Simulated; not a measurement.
# Run report: CuB₁₆P₁₆, nudged elastic band (part 3 of 3)

Continued. System: CuB₁₆P₁₆ (defect cell, 33 atoms in the cell). Method: DFT PBE, scalar-relativistic, plane waves, PAW, no spin polarisation; cutoff 420 eV, 2×2×2 k-mesh, Gaussian smearing of 0.02 eV. The structure derives from a Materials Project entry. It belongs to a series of runs on one base structure; here: climbing-image band for the jump of Cu by 2.65 A.

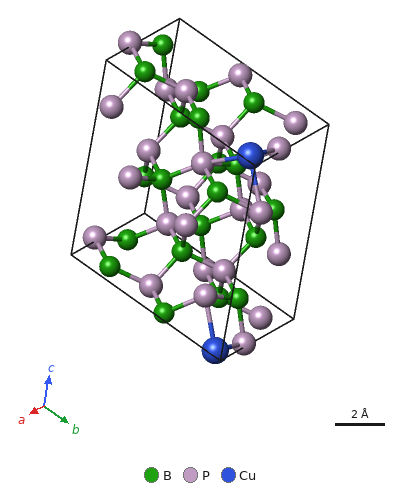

**Figure 1.** The starting structure (ball-and-stick view of the cell of the calculation, seen slightly off an axis).

### The last band as extended XYZ (Å, eV, eV/Å)
```
33
Lattice="-4.7996 2.7711 -5.3056 4.7996 -2.7711 -5.3056 -3.1997 -5.5421 5.3056" Properties=species:S:1:pos:R:3:forces:R:3 image=0 energy=-21219.03863
B     1.5539   -4.6448   -2.6390   -0.0002  -0.0001   0.0013
B    -3.1999   -1.7944   -2.6390    0.0004   0.0005   0.0013
B    -0.0033   -1.8547   -2.6819   -0.0008   0.0006  -0.0010
B    -0.0090   -1.8579   -7.9363    0.0013  -0.0003   0.0001
B    -1.5477    0.8936   -2.6556   -0.0020   0.0008  -0.0025
B    -1.6095    0.9292   -7.9524   -0.0035   0.0018   0.0034
B    -1.5951   -4.6119    2.6237   -0.0009   0.0002  -0.0003
B    -1.5952   -4.6053   -2.6307    0.0003  -0.0011  -0.0005
B     0.0066   -3.6833   -5.2989   -0.0010  -0.0002  -0.0005
B    -0.0066   -3.7062    0.0067   -0.0008  -0.0003  -0.0001
B    -1.5992   -0.9252   -5.3044   -0.0003   0.0006   0.0001
B    -1.6569   -0.9554   -0.0239    0.0018   0.0007   0.0013
B    -3.1436    1.8149   -5.3475    0.0046  -0.0020   0.0007
B    -1.6287   -6.4491    0.0008    0.0009  -0.0009   0.0011
B    -3.1981   -3.6947    0.0012   -0.0009   0.0002   0.0001
B    -3.2009   -3.6296   -5.3295    0.0004  -0.0015   0.0007
P    -3.2032   -1.8202   -5.9696   -0.0007   0.0011  -0.0007
P    -3.2251   -1.8581   -0.6639   -0.0013   0.0002  -0.0007
P    -0.0032   -1.9098   -0.7167    0.0001   0.0013   0.0009
P    -0.0081   -1.8468   -5.9579   -0.0001  -0.0002  -0.0006
P     3.1505   -1.8190   -6.0012   -0.0008   0.0009  -0.0002
P    -1.5628    0.9022   -5.9734   -0.0027   0.0019   0.0016
P    -6.3471   -1.8135   -0.7167    0.0000   0.0001   0.0003
P    -1.6045   -4.6117   -0.6523    0.0004   0.0002  -0.0005
P    -0.0126   -3.6980   -3.3186    0.0010  -0.0012  -0.0010
P    -4.8030   -0.9111   -3.3186    0.0009  -0.0004  -0.0010
P    -1.5950   -0.9273   -3.3229    0.0007   0.0000   0.0010
P     3.1422   -3.7224   -3.2732    0.0012  -0.0009  -0.0026
P     1.6462   -0.9504   -8.5744    0.0022  -0.0013  -0.0011
P    -1.6084   -6.4609    1.9870    0.0001  -0.0003   0.0005
P    -3.1942   -3.6972    1.9827    0.0005  -0.0004   0.0009
P    -3.2046   -3.6310   -3.2732    0.0016  -0.0015  -0.0028
Cu    0.0084   -0.0049   -9.8747   -0.0024   0.0013   0.0008
33
Lattice="-4.7996 2.7711 -5.3056 4.7996 -2.7711 -5.3056 -3.1997 -5.5421 5.3056" Properties=species:S:1:pos:R:3:forces:R:3 image=1 energy=-21218.86176
B     1.5789   -4.6310   -2.6405   -0.0196  -0.0082  -0.0213
B    -3.1993   -1.8229   -2.6405   -0.0026   0.0211  -0.0213
B    -0.0071   -1.8610   -2.6756    0.0058   0.0155  -0.0263
B    -0.0044   -1.8521   -7.9513   -0.0018  -0.0107  -0.0035
B    -1.5831    0.9140   -2.6574    0.0372  -0.0215  -0.0157
B    -1.5990    0.9232   -7.9641   -0.0061   0.0035  -0.0069
B    -1.5916   -4.6055    2.6300   -0.0105  -0.0127  -0.0263
B    -1.5980   -4.6122   -2.6457    0.0084   0.0069  -0.0035
B     0.0359   -3.6659   -5.2903   -0.0460  -0.0202  -0.0308
B    -0.0071   -3.7402    0.0153   -0.0055   0.0499  -0.0308
B    -1.5992   -0.9262   -5.2964    0.0082  -0.0006  -0.0203
B    -1.6907   -0.9775    0.0033   -0.0015   0.0136  -0.0677
B    -3.0991    1.7892   -5.3282   -0.0113   0.0066  -0.0553
B    -1.6641   -6.4287    0.0212    0.0456  -0.0263  -0.0413
B    -3.1973   -3.6941    0.0092    0.0047  -0.0068  -0.0203
B    -3.1985   -3.5892   -5.3023   -0.0125  -0.0055  -0.0677
P    -3.1953   -1.8151   -5.9731   -0.0002   0.0220  -0.0114
P    -3.2255   -1.8674   -0.6675   -0.0191  -0.0108  -0.0114
P    -0.0001   -1.9739   -0.7273   -0.0049   0.0896  -0.0053
P    -0.0133   -1.8388   -5.9635    0.0105  -0.0115  -0.0067
P     3.0873   -1.7825   -6.0116    0.0885  -0.0511  -0.0060
P    -1.5455    0.8923   -5.9809    0.0140  -0.0081  -0.0118
P    -6.2900   -1.7841   -0.7273   -0.0800  -0.0406  -0.0053
P    -1.6139   -4.6112   -0.6579    0.0153  -0.0034  -0.0067
P    -0.0031   -3.7008   -3.3166   -0.0090   0.0092  -0.0149
P    -4.7960   -0.9180   -3.3166   -0.0125   0.0032  -0.0149
P    -1.6020   -0.9243   -3.3114    0.0008   0.0021  -0.0180
P     3.1734   -3.7097   -3.2947   -0.0203  -0.0017   0.0011
P     1.6135   -0.9315   -8.6093    0.0236  -0.0136   0.0204
P    -1.6115   -6.4591    2.0043    0.0036  -0.0021  -0.0332
P    -3.2002   -3.6926    1.9942   -0.0014  -0.0017  -0.0180
P    -3.2000   -3.6645   -3.2947   -0.0087   0.0185   0.0011
Cu    0.0086   -0.0050  -10.3190    0.0075  -0.0044   0.6000
33
Lattice="-4.7996 2.7711 -5.3056 4.7996 -2.7711 -5.3056 -3.1997 -5.5421 5.3056" Properties=species:S:1:pos:R:3:forces:R:3 image=2 energy=-21218.45258
B     1.5936   -4.6245   -2.6379   -0.0288   0.0122   0.0096
B    -3.1976   -1.8389   -2.6379   -0.0250   0.0189   0.0096
B    -0.0102   -1.8726   -2.6702   -0.0116   0.0109  -0.0205
B    -0.0019   -1.8453   -7.9607   -0.0055  -0.0043   0.0264
B    -1.6108    0.9300   -2.6597    0.0107  -0.0062   0.0017
B    -1.5953    0.9211   -7.9704   -0.0112   0.0065   0.0150
B    -1.5831   -4.5970    2.6355   -0.0152   0.0046  -0.0205
B    -1.6027   -4.6178   -2.6551    0.0010   0.0069   0.0264
B     0.0702   -3.6511   -5.2801   -0.0419  -0.0427   0.0019
B    -0.0027   -3.7774    0.0255    0.0160   0.0576   0.0020
B    -1.6043   -0.9265   -5.2939    0.0107  -0.0065   0.0078
B    -1.6882   -0.9869    0.0382   -0.0457  -0.0113  -0.0459
B    -3.0915    1.7849   -5.2993    0.0426  -0.0246  -0.0361
B    -1.6974   -6.4095    0.0400    0.0566  -0.0327  -0.0008
B    -3.1995   -3.6896    0.0117    0.0110  -0.0060   0.0078
B    -3.1891   -3.5866   -5.2674   -0.0131   0.0452  -0.0459
P    -3.1929   -1.8308   -5.9781   -0.0107   0.0421  -0.0246
P    -3.2107   -1.8616   -0.6724   -0.0418  -0.0118  -0.0246
P     0.0040   -2.0385   -0.7367    0.0092   0.0823  -0.1349
P    -0.0217   -1.8286   -5.9736   -0.0062   0.0053  -0.0354
P     3.0249   -1.7464   -6.0192    0.0513  -0.0296  -0.1257
P    -1.5530    0.8966   -5.9871    0.0334  -0.0193  -0.0335
P    -6.2320   -1.7552   -0.7367   -0.0667  -0.0492  -0.1349
P    -1.6270   -4.6090   -0.6680   -0.0077   0.0027  -0.0354
P     0.0056   -3.7084   -3.3205    0.0150  -0.0100  -0.0565
P    -4.7850   -0.9217   -3.3205    0.0161  -0.0080  -0.0565
P    -1.6019   -0.9251   -3.3121    0.0124   0.0076  -0.0507
P     3.1887   -3.7079   -3.3080   -0.0093  -0.0061  -0.0167
P     1.5986   -0.9229   -8.6371    0.0366  -0.0211  -0.0183
P    -1.6124   -6.4586    2.0126    0.0136  -0.0079  -0.0803
P    -3.1996   -3.6923    1.9935   -0.0003  -0.0145  -0.0507
P    -3.1939   -3.6786   -3.3080    0.0007   0.0111  -0.0167
Cu    0.0023   -0.0014  -10.7748    0.0037  -0.0021   0.9569
33
Lattice="-4.7996 2.7711 -5.3056 4.7996 -2.7711 -5.3056 -3.1997 -5.5421 5.3056" Properties=species:S:1:pos:R:3:forces:R:3 image=3 energy=-21218.17105
B     1.6041   -4.6242   -2.6487   -0.0001   0.0002   0.0002
B    -3.1927   -1.8482   -2.6487   -0.0002   0.0000   0.0002
B    -0.0078   -1.8784   -2.6612    0.0002   0.0008   0.0007
B     0.0007   -1.8430   -7.9747    0.0005   0.0005   0.0013
B    -1.6222    0.9366   -2.6631    0.0000   0.0000  -0.0002
B    -1.5907    0.9184   -7.9793    0.0002  -0.0001  -0.0005
B    -1.5769   -4.5961    2.6444   -0.0006  -0.0006   0.0007
B    -1.6033   -4.6212   -2.6691   -0.0002  -0.0006   0.0013
B     0.0985   -3.6302   -5.2787    0.0017   0.0001   0.0001
B    -0.0066   -3.8123    0.0269    0.0008  -0.0015   0.0001
B    -1.6087   -0.9246   -5.3008   -0.0004   0.0004  -0.0001
B    -1.6588   -0.9751    0.0283    0.0051  -0.0086  -0.0016
B    -3.1189    1.8007   -5.3073   -0.0031   0.0018  -0.0020
B    -1.7248   -6.3937    0.0464    0.0013  -0.0008   0.0021
B    -3.2033   -3.6866    0.0048   -0.0006   0.0001  -0.0001
B    -3.1847   -3.6180   -5.2773    0.0100  -0.0001  -0.0016
P    -3.1844   -1.8479   -5.9760   -0.0020  -0.0001  -0.0005
P    -3.1916   -1.8604   -0.6704   -0.0009   0.0018  -0.0005
P     0.0036   -2.0739   -0.6994    0.0010   0.0019   0.0016
P    -0.0233   -1.8225   -5.9776   -0.0002   0.0001  -0.0011
P     3.0026   -1.7336   -5.9868    0.0005  -0.0002  -0.0046
P    -1.5638    0.9029   -5.9848    0.0014  -0.0008   0.0001
P    -6.2016   -1.7372   -0.6994   -0.0012  -0.0018   0.0016
P    -1.6330   -4.6106   -0.6720   -0.0002   0.0001  -0.0011
P     0.0092   -3.7077   -3.3171    0.0003  -0.0005   0.0002
P    -4.7838   -0.9252   -3.3171    0.0006   0.0000   0.0002
P    -1.6053   -0.9258   -3.3105    0.0001   0.0004  -0.0002
P     3.1921   -3.7041   -3.3146   -0.0005   0.0009  -0.0002
P     1.5890   -0.9174   -8.6468    0.0004  -0.0002  -0.0003
P    -1.6144   -6.4574    2.0222   -0.0003   0.0002   0.0005
P    -3.2006   -3.6889    1.9951   -0.0003  -0.0003  -0.0002
P    -3.1955   -3.6834   -3.3146   -0.0010   0.0000  -0.0002
Cu    0.0006   -0.0004  -11.2428   -0.0121   0.0070   0.0041
33
Lattice="-4.7996 2.7711 -5.3056 4.7996 -2.7711 -5.3056 -3.1997 -5.5421 5.3056" Properties=species:S:1:pos:R:3:forces:R:3 image=4 energy=-21218.37271
B     1.6087   -4.6208   -2.6562    0.0072   0.0067   0.0109
B    -3.1933   -1.8538   -2.6562   -0.0022  -0.0096   0.0109
B    -0.0060   -1.8739   -2.6498    0.0025   0.0074   0.0434
B     0.0021   -1.8448   -7.9766    0.0014  -0.0017   0.0216
B    -1.6244    0.9379   -2.6653   -0.0057   0.0033   0.0169
B    -1.5896    0.9178   -7.9795    0.0017  -0.0010   0.0239
B    -1.5799   -4.6000    2.6558   -0.0052  -0.0059   0.0434
B    -1.6010   -4.6215   -2.6710    0.0022  -0.0004   0.0216
B     0.1039   -3.6276   -5.2788    0.0113   0.0075   0.0227
B    -0.0062   -3.8183    0.0268   -0.0008  -0.0135   0.0227
B    -1.6123   -0.9254   -5.3131   -0.0077  -0.0001   0.0031
B    -1.6229   -0.9555    0.0143    0.0686   0.0372  -0.0048
B    -3.1549    1.8215   -5.3134   -0.0707   0.0408   0.0098
B    -1.7232   -6.3946    0.0381    0.0002  -0.0001   0.0082
B    -3.2045   -3.6832   -0.0075   -0.0037   0.0068   0.0031
B    -3.1837   -3.6589   -5.2913    0.0021  -0.0780  -0.0048
P    -3.1852   -1.8609   -5.9793   -0.0027  -0.0226   0.0185
P    -3.1808   -1.8532   -0.6736    0.0182   0.0136   0.0185
P     0.0076   -2.0503   -0.6488    0.0077   0.0475   0.1222
P    -0.0222   -1.8246   -5.9829    0.0004  -0.0042   0.0144
P     3.0256   -1.7468   -5.9480    0.0444  -0.0256   0.1008
P    -1.5775    0.9108   -5.9854   -0.0248   0.0143   0.0237
P    -6.2200   -1.7525   -0.6488   -0.0373  -0.0305   0.1222
P    -1.6307   -4.6106   -0.6773    0.0038   0.0017   0.0144
P     0.0126   -3.7050   -3.3146    0.0058   0.0064   0.0309
P    -4.7844   -0.9295   -3.3146   -0.0026  -0.0082   0.0309
P    -1.6112   -0.9295   -3.3257   -0.0123  -0.0053  -0.0038
P     3.2014   -3.6993   -3.3237    0.0154   0.0098   0.0091
P     1.5819   -0.9133   -8.6503   -0.0121   0.0070   0.0211
P    -1.6092   -6.4604    2.0112    0.0076  -0.0044   0.0046
P    -3.2003   -3.6820    1.9799   -0.0015   0.0133  -0.0038
P    -3.1950   -3.6938   -3.3237   -0.0008  -0.0183   0.0091
Cu   -0.0012    0.0007  -11.6836   -0.0104   0.0060  -0.7855
33
Lattice="-4.7996 2.7711 -5.3056 4.7996 -2.7711 -5.3056 -3.1997 -5.5421 5.3056" Properties=species:S:1:pos:R:3:forces:R:3 image=5 energy=-21218.82137
B     1.6092   -4.6166   -2.6566    0.0001   0.0090   0.0263
B    -3.1966   -1.8564   -2.6566   -0.0078  -0.0046   0.0263
B    -0.0034   -1.8796   -2.6563    0.0041  -0.0131   0.0138
B     0.0020   -1.8471   -7.9722   -0.0015  -0.0029   0.0364
B    -1.6276    0.9397   -2.6755   -0.0090   0.0052   0.0051
B    -1.5854    0.9153   -7.9747    0.0080  -0.0046   0.0369
B    -1.5737   -4.5994    2.6493    0.0134   0.0030   0.0138
B    -1.5991   -4.6203   -2.6665    0.0018   0.0027   0.0364
B     0.0843   -3.6401   -5.2844   -0.0397  -0.0232   0.0157
B    -0.0051   -3.7950    0.0213    0.0002   0.0460   0.0157
B    -1.6114   -0.9270   -5.3275    0.0010  -0.0021  -0.0013
B    -1.6057   -0.9425    0.0121    0.0345   0.0281   0.0207
B    -3.1761    1.8338   -5.3093   -0.0449   0.0259   0.0339
B    -1.6989   -6.4086    0.0182    0.0468  -0.0270  -0.0132
B    -3.2027   -3.6831   -0.0219    0.0024   0.0002  -0.0013
B    -3.1863   -3.6803   -5.2935   -0.0071  -0.0439   0.0207
P    -3.1902   -1.8648   -5.9788   -0.0114  -0.0069   0.0280
P    -3.1798   -1.8469   -0.6731    0.0002   0.0133   0.0280
P     0.0087   -1.9848   -0.6123    0.0018   0.1349   0.1021
P    -0.0171   -1.8317   -5.9846    0.0089  -0.0145   0.0233
P     3.0848   -1.7810   -5.9150    0.1212  -0.0700   0.0958
P    -1.5864    0.9159   -5.9837   -0.0191   0.0110   0.0310
P    -6.2761   -1.7861   -0.6123   -0.1160  -0.0691   0.1021
P    -1.6220   -4.6114   -0.6790    0.0170  -0.0005   0.0233
P     0.0115   -3.7064   -3.3131   -0.0030  -0.0013   0.0307
P    -4.7837   -0.9278   -3.3131   -0.0004   0.0032   0.0307
P    -1.6242   -0.9388   -3.3475   -0.0277  -0.0178  -0.0180
P     3.2050   -3.6989   -3.3195    0.0060   0.0016   0.0371
P     1.5782   -0.9111   -8.6390   -0.0073   0.0042   0.0521
P    -1.5919   -6.4704    1.9872    0.0336  -0.0194  -0.0226
P    -3.1988   -3.6661    1.9581    0.0015   0.0329  -0.0180
P    -3.1935   -3.6972   -3.3195    0.0016  -0.0060   0.0371
Cu   -0.0036    0.0021  -12.1153   -0.0094   0.0054  -0.8488
33
Lattice="-4.7996 2.7711 -5.3056 4.7996 -2.7711 -5.3056 -3.1997 -5.5421 5.3056" Properties=species:S:1:pos:R:3:forces:R:3 image=6 energy=-21219.03863
B     1.6065   -4.6070   -2.6461    0.0008   0.0003  -0.0001
B    -3.2064   -1.8588   -2.6461    0.0010   0.0002  -0.0005
B     0.0011   -1.9125   -2.6767   -0.0004   0.0015   0.0007
B    -0.0016   -1.8474   -7.9572    0.0009  -0.0002   0.0001
B    -1.6560    0.9562   -2.6947   -0.0046   0.0020   0.0007
B    -1.5710    0.9070   -7.9576   -0.0009   0.0009   0.0011
B    -1.5428   -4.5867    2.6289   -0.0018  -0.0007   0.0013
B    -1.6006   -4.6169   -2.6516    0.0003  -0.0006   0.0001
B     0.0460   -3.6684   -5.2918    0.0002   0.0001   0.0013
B     0.0002   -3.7478    0.0139   -0.0004  -0.0005   0.0013
B    -1.6046   -0.9302   -5.3348    0.0009  -0.0002  -0.0003
B    -1.6046   -0.9368    0.0221   -0.0003   0.0011  -0.0005
B    -3.1902    1.8418   -5.2996    0.0035  -0.0018   0.0034
B    -1.6520   -6.4357   -0.0028    0.0020  -0.0008  -0.0025
B    -3.1965   -3.6874   -0.0291    0.0008  -0.0006  -0.0010
B    -3.1907   -3.6842   -5.2835   -0.0013   0.0003   0.0001
P    -3.1963   -1.8600   -5.9714   -0.0009   0.0004  -0.0010
P    -3.1872   -1.8441   -0.6658   -0.0010   0.0012  -0.0010
P     0.0048   -1.9111   -0.6204   -0.0016   0.0015  -0.0028
P    -0.0055   -1.8449   -5.9758   -0.0005   0.0005   0.0009
P     3.1534   -1.8206   -5.9216   -0.0022   0.0013  -0.0011
P    -1.5914    0.9187   -5.9715   -0.0001   0.0003   0.0005
P    -6.3419   -1.8197   -0.6204   -0.0012   0.0009  -0.0026
P    -1.6047   -4.6148   -0.6701   -0.0007   0.0000   0.0010
P     0.0034   -3.7219   -3.3168    0.0007  -0.0011  -0.0007
P    -4.7743   -0.9130   -3.3168    0.0013  -0.0002  -0.0007
P    -1.6523   -0.9576   -3.3695    0.0000  -0.0001   0.0003
P     3.2043   -3.7014   -3.3051   -0.0004  -0.0002  -0.0005
P     1.5628   -0.9022   -8.6262    0.0027  -0.0019   0.0016
P    -1.5506   -6.4942    1.9572    0.0008  -0.0009  -0.0002
P    -3.1966   -3.6323    1.9361   -0.0001  -0.0013   0.0009
P    -3.1916   -3.6954   -3.3051    0.0001   0.0002  -0.0006
Cu   -0.0084    0.0049  -12.5275    0.0024  -0.0013   0.0008
```

### Key numbers

| quantity | value |
| --- | --- |
| outcome | converged |
| highest image above the start | 0.868 eV |
| highest image above the end | 0.868 eV |
| electrons treated | 147 |
| wall time | 2.4 min (CPU time 6.5 min) |
| peak memory | 2.1 GiB |

### Notes

The k-point mesh may be coarse for a cell of this size, so the results may not be converged. The order of the saddle point was not checked.
